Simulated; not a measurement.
Consider La2O3.

The calculation's input:

```
crystal:
  lattice:
    - [3.97445256, 0.0, 0.0]
    - [-1.98722628, 3.4419768831, 0.0]
    - [0.0, 0.0, 6.0475991281]
  atoms:
    - { symbol: La, position: [0.6666666667, 0.3333333333, 0.7542356935] }
    - { symbol: La, position: [0.3333333333, 0.6666666667, 0.2457643065] }
    - { symbol: O, position: [0.6666666667, 0.3333333333, 0.3523043514] }
    - { symbol: O, position: [0.3333333333, 0.6666666667, 0.6476956486] }
    - { symbol: O, position: [0.0, 0.0, 0.0] }
kpoints:
  mp_grid: { grid: [6, 6, 2] }
  band_path:
    path:
      - [0.0, 0.0, 0.0]
      - [0.5, 0.0, 0.0]
      - [0.3333333333, 0.3333333333, 0.0]
      - [0.0, 0.0, 0.5]
      - [0.5, 0.0, 0.5]
      - [0.3333333333, 0.3333333333, 0.5]
      - [0.0, 0.5, 0.5]
    npoints: 1
hamiltonian:
  xc: hse06
scf:
  occupations: { method: fixed }
  n_extra_bands: 5
output:
  forces: true
  stress: true
  eigenvalues: true
  write_density: true
  write_potential: true
  elf: true
  volumetric_format: npy
```

Below, planes, directions and counts refer to the conventional cell (a = 3.97 Å, b = 3.97 Å, c = 6.05 Å, α = 90.00°, β = 90.00°, γ = 120.00°).

Space group P-3m1; a cell that goes back to a database of computed crystals (as listed there, or changed since), not necessarily the ambient phase; started from the database structure prototype, which need not be the ambient phase; changed on purpose from its base cell (epitaxial xy strain +1.0%); computed pressure about −3 GPa in this cell.

The calculation used DFT, HSE06, plane waves, PAW.

**What can the converged valence pseudo-density and electron localisation function tell about the bonding?**

La–O (2.43 Å): ρ at the midpoint is about 0.44 e/Å³; the ELF is about 0.25 at the midpoint (an ionic contact with no shared pair).

**Does the calculation give a band gap?**

It is gapped, with a Kohn–Sham gap of 5.2 eV at the computed k-points, an upper bound to the gap of this method.

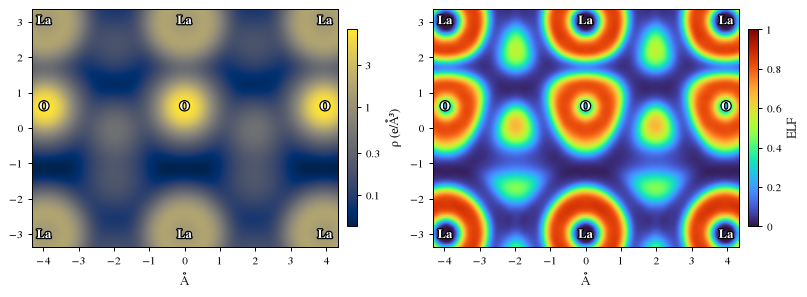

Computed valence pseudo-density and electron localisation function on the (010) plane of the conventional cell, in this order. 

Run time: the HSE06 single point behind this (5 atoms in its input) took 50 s (wall time) on one NVIDIA H100 GPU, with 2 threads of AMD EPYC 7R13 (Zen 3). The host was shared, and the program was a development build.
